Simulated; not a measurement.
## A series of single points on AgCl

System: AgCl (Imm2, 2 atoms in the cell).
Method: DFT PBE, scalar-relativistic, plane waves, PAW, no spin polarisation.

The 7 runs differ only in the geometry, by a shift of atoms along one path in a fixed cell. The shift s is measured from run 4: Cl2 moves along the Cartesian direction (0.71, 0.71, 0.00). The structure derives from an entry of the Crystallography Open Database.

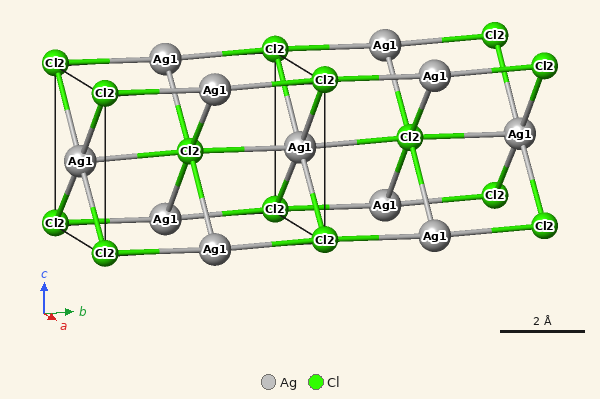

Figure 1. The structure of run 4 (ball-and-stick view of the cell 2 times as large as that of the calculation, set on its symmetry axes, repeated 1 × 2 × 1, seen slightly off an axis; atoms are numbered from 1 in the order of the input). An atom can appear more than once, as a periodic image.

**Input of run 4**
```yaml
crystal:
  lattice:
    - [0.0, 2.77315, 2.77315]
    - [2.77315, 0.0, 2.77315]
    - [2.77315, 2.77315, 0.0]
  atoms:
    - { symbol: Ag, position: [0.5, 0.5, 0.5] }
    - { symbol: Cl, position: [0.0, 0.0, 0.0191237432] }
basis:
  ecutwfc: 420
kpoints:
  mp_grid: { grid: [8, 8, 8] }
hamiltonian:
  xc: pbe
scf:
  occupations: { method: gaussian, width: 0.05 }
output:
  forces: true
  stress: true
  eigenvalues: true
```

Command:
```bash
dft run input.yaml --threads 1 --pin off --max-ram 2560MiB --backend cpu --events-out ev --progress --plain --runs-dir out
```

Run 3 differs from it as follows:
```diff
-    - { symbol: Cl, position: [0.0, 0.0, 0.0191237432] }
+    - { symbol: Cl, position: [0.0, 0.0, 0.0127491622] }
```

**Results, with one run withheld**

| run | shift s of Cl2 (Å) | free energy per atom, from the lowest run given (meV) | pressure (GPa) | gap on the mesh (eV) | force along the path (eV/Å) |
| --- | --- | --- | --- | --- | --- |
| 1 | −0.2750 | 10.22 | 2.26 | 0.89 | 0.245 |
| 2 | −0.1750 | 1.27 | 1.77 | 0.91 | 0.116 |
| 3 | −0.0250 | ? | ? | ? | ? |
| 4 | 0.0000 | 0.00 | 1.70 | 0.91 | −0.086 |
| 5 | 0.0500 | 2.91 | 1.87 | 0.90 | −0.147 |
| 6 | 0.0750 | 4.94 | 1.98 | 0.90 | −0.178 |
| 7 | 0.1000 | 7.37 | 2.11 | 0.89 | −0.211 |

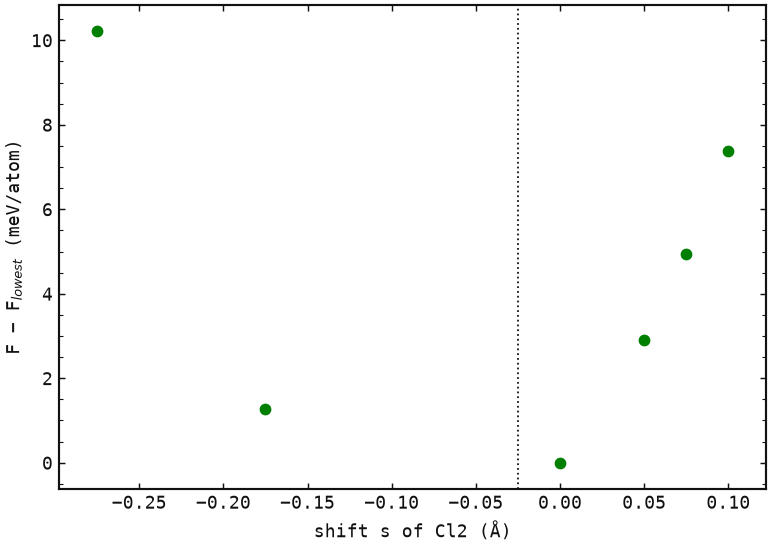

Figure 2. Free energy per atom of the runs given; the dotted line marks run 3.

Fit the runs given and predict run 3.

A cubic polynomial in the coordinate, fitted to the 6 runs given, misses them by at most 0.02 meV per atom. With x = s + 0.0375, it reads F = −1.2728 + 22.243 x + 295.48 x² − 7.9545 x³ (meV per atom). At run 3 it gives −0.95 meV per atom, and the run itself gives −0.90. The slope of the fit gives a force −dF/ds of −0.059 eV/Å along the path (summed over the atoms that move), and the printed forces give −0.057 eV/Å. The fit has its minimum at s = −0.0751 Å.

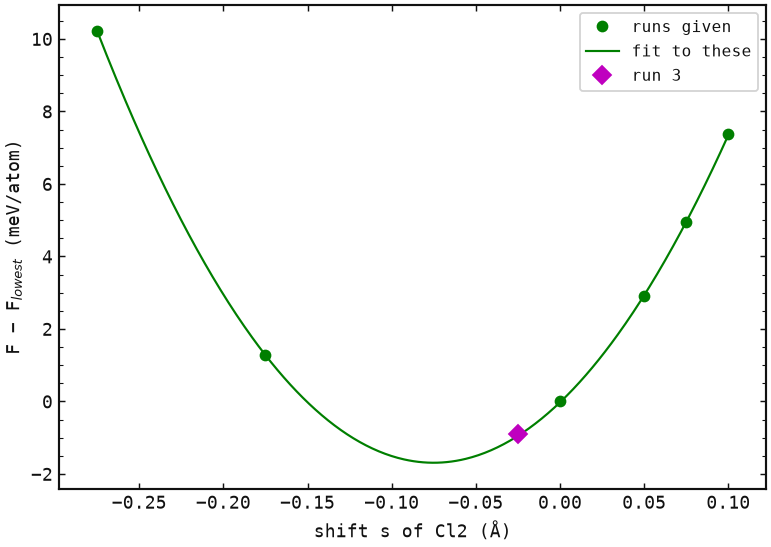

Figure 3. The fit and the withheld run.

**Output, shortened to warnings, some set-up lines, iterations and results (run 3)**
```
Basis set: ecut = 420 eV, 869 PW (Γ), exchange–correlation on 54×54×54 points (8 copies of the dense FFT grid, shifted against one another)
Symmetry: 4 space group operations
k-points: 95 of 512 (time reversal used)
Initial density: superposition of atomic densities (neutral atoms: chi_scale 0, normalization atom), corrected by the library's trained network
[...]
SCF iter   1: F=—  HF=-8670.889031 eV  |F-HF|=—  |Δ(HF+E_count)|=         —  Δρ=5.77e-4  dr2=8.77e-5  ethr=1.77e-3  ⟨swp⟩=5.7  Hψ=7737  notcnv=0
SCF iter   2: F=—  HF=-8670.889730 eV  |F-HF|=—  |Δ(HF+E_count)|=   6.98e-4  Δρ=2.29e-4  dr2=1.38e-5  ethr=3.37e-7  ⟨swp⟩=3.0  Hψ=4075  notcnv=0
SCF iter   3: F=—  HF=-8670.889740 eV  |F-HF|=—  |Δ(HF+E_count)|=   1.09e-5  Δρ=1.25e-4  dr2=2.58e-6  ethr=5.30e-8  ⟨swp⟩=2.0  Hψ=2426  notcnv=0
SCF iter   4: F=—  HF=-8670.889746 eV  |F-HF|=—  |Δ(HF+E_count)|=   5.98e-6  Δρ=4.98e-5  dr2=4.47e-7  ethr=9.91e-9  ⟨swp⟩=2.1  Hψ=2362  notcnv=0
SCF iter   5: F=-8670.889748 eV  HF=-8670.889748 eV  |F-HF|=7.39e-8  |Δ(HF+E_count)|=   1.34e-6  Δρ=1.08e-5  dr2=1.97e-8  ethr=1.72e-9  ⟨swp⟩=2.0  Hψ=2470  notcnv=0
SCF iter   6: F=-8670.889748 eV  HF=-8670.889748 eV  |F-HF|=5.40e-9  |Δ(HF+E_count)|=   7.91e-8  Δρ=2.76e-6  dr2=1.39e-9  ethr=7.58e-11  ⟨swp⟩=2.0  Hψ=5500  notcnv=0
SCF 1 converged in 6 iterations: F = -8670.889748 eV  dr2 = 1.39e-9
SCF converged after 6 iterations
Free energy (F): -8670.889748 eV
Harris-Foulkes:  -8670.889748 eV  (|F-HF|=5.40e-9)
Internal energy: -8670.889748 eV  (E = F + TS)
E sigma→0 (E₀):  -8670.889748 eV
Fermi energy:    8.561844 eV
--- Per-component energies (eV) ---
  E_band       = -358.472664
  E_kinetic    = 689.408009
  E_local      = -3211.040876  (includes V_loc(G=0)·N_el)
  E_nonlocal   = 112.620547
  E_hartree    = 1409.320414
  E_xc         = -290.095526
  E_vxc        = -354.328922  (∫ρ·V_xc dr)
  E_paw        = -4564.832224  (= ΣΔE_a)
  E_vpaw       = -413.771806  (= ΣTr[D̂ρ^β])
  E_aug_tail   = 0.000408  (compensation charges beyond the density's cutoff)
  E_ewald      = -2816.270500
  E_smearing   = -0.000000  (= −TS)
  E_closure    = -0.000000  (closes the sum)
  Σ components = -8670.889748   (vs F -8670.889748, Δ=0.00e0)
--- Forces (eV/Å), atoms counted from 1 ---
  atom   1  Ag     0.04051997     0.04051997     0.00000000
  atom   2  Cl    -0.04053214    -0.04053214     0.00000000
  max |Σ_I F_I| component: 1.22e-5 eV/Å
--- Stress (GPa, compression-positive) ---
        1.672659      -0.019682      -0.000000
       -0.019682       1.672659       0.000000
        0.000000       0.000000       1.613971
  P = ⅓ Tr σ = 1.6531 GPa (16.531 kbar)
```

Run times: 7 timed runs behind this (PBE single point; inputs of 2 atoms) took 9.5 to 9.6 s of wall time each (median 9.6 s), on one thread of Arm Neoverse N1. The hosts were shared, so the times are rough. The program was a development build.
